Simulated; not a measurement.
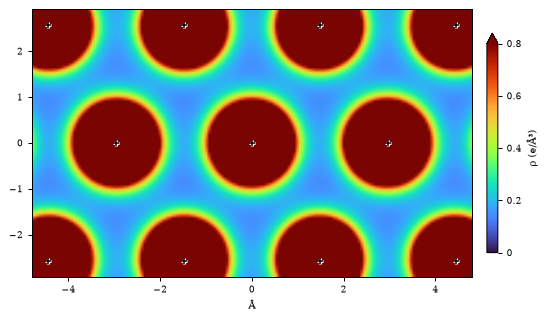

The valence electron density on a plane through atoms (crosses mark nuclei in the plane).

Theory: DFT r2SCAN, scalar-relativistic, plane waves, PAW.

Candidates:
A. ZrOs, a = 3.27 Å, b = 3.27 Å, c = 3.27 Å, α = 90.00°, β = 90.00°, γ = 90.00°. Space group Pm-3m; computed without spin polarisation.
B. CdAg, a = 2.97 Å, b = 2.97 Å, c = 4.20 Å, α = 90.00°, β = 90.00°, γ = 90.00°. Space group P4/mmm; computed without spin polarisation.

### Which system is this?

Candidate B: CdAg on the (011) plane of the conventional cell, which holds Cd and Ag. Cd–Ag (2.97 Å): the density is about 0.19 e/Å³ at the midpoint. Cd–Cd (2.97 Å): the density is about 0.19 e/Å³ at the midpoint.

Of two timed runs behind this (inputs of 2 atoms), the shorter needed 53 s of wall time and the longer 77 s, on one thread of Arm Neoverse N1 or Arm Neoverse V1. The hosts were shared, and the program was a development build.
